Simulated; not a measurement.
System: LiCNO, space group R3m, 4 atoms in the primitive cell, relaxed with r2SCAN; a = 3.235 Å, c = 14.248 Å (hexagonal axes). Starting point: PBE, built-in PAW set, no spin polarisation, no spin-orbit coupling, 6×6×6 k mesh, 420 eV cutoff, fixed occupations. Many-body step: G0W0 with empty bands 128, screening cutoff 120 eV and frequency treatment contour deformation.

In PBE the smallest gap over these k points is 4.90 eV, with direct gaps of 5.05 eV at Γ, 5.22 eV at Z and 6.26 eV at F.

Q: What does G0W0 give?

A: Over the k points that were corrected, the smallest gap goes from 4.90 eV in PBE (Z to Γ) to 7.65 eV in G0W0 (Z to Γ), a change of +2.75 eV (+56 %). Counted from the valence top, the lowest empty level moves by +2.75 eV at Γ, +2.70 eV at Z and +3.70 eV at F; over the 29 points that were corrected the shifts run from +2.70 to +3.80 eV: a spread of 1.10 eV on a mean of 3.39 eV, so one scissor shift doesn't describe this level. The top filled level also moves against the valence top, by −0.24 eV at (0.17, −0.50, −0.17). Down to 1.9 eV under the top, the filled levels drop by about 0.18 eV more for each eV of depth, so the valence band is stretched by about 18 %.

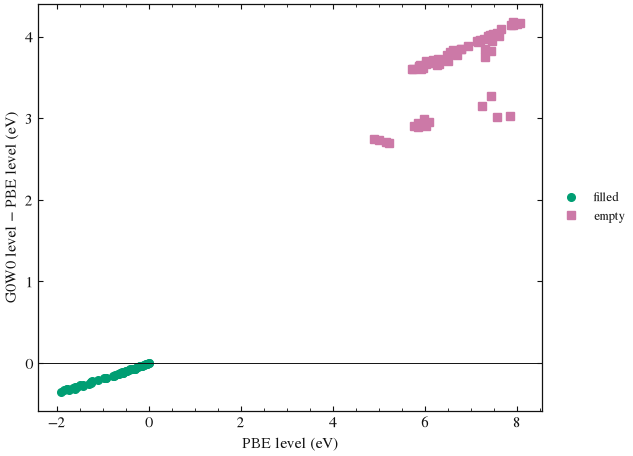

Change of each level from PBE to G0W0 against its PBE energy, both sets counted from their own valence top.

| k point | PBE direct gap (eV) | G0W0 direct gap (eV) |
| --- | --- | --- |
| Γ | 5.05 | 7.83 |
| Z | 5.22 | 7.92 |
| F | 6.26 | 10.00 |

The cell comes from a database of computed structures, and whether it is the stable form of this composition wasn't checked. Bands, cutoffs and mesh are finite, so these values aren't at the basis limit.

Run time: the run behind this (4 atoms in its input) took 8.6 min (wall time) on 2 threads of Arm Neoverse N1, with a peak memory of 0.48 GiB. Command: `dft run input.yaml --threads 2 --pin off --max-ram 2211MiB --backend cpu --events-out ev --progress --plain --runs-dir out`. The host was shared, so the time is rough. The program was a development build.
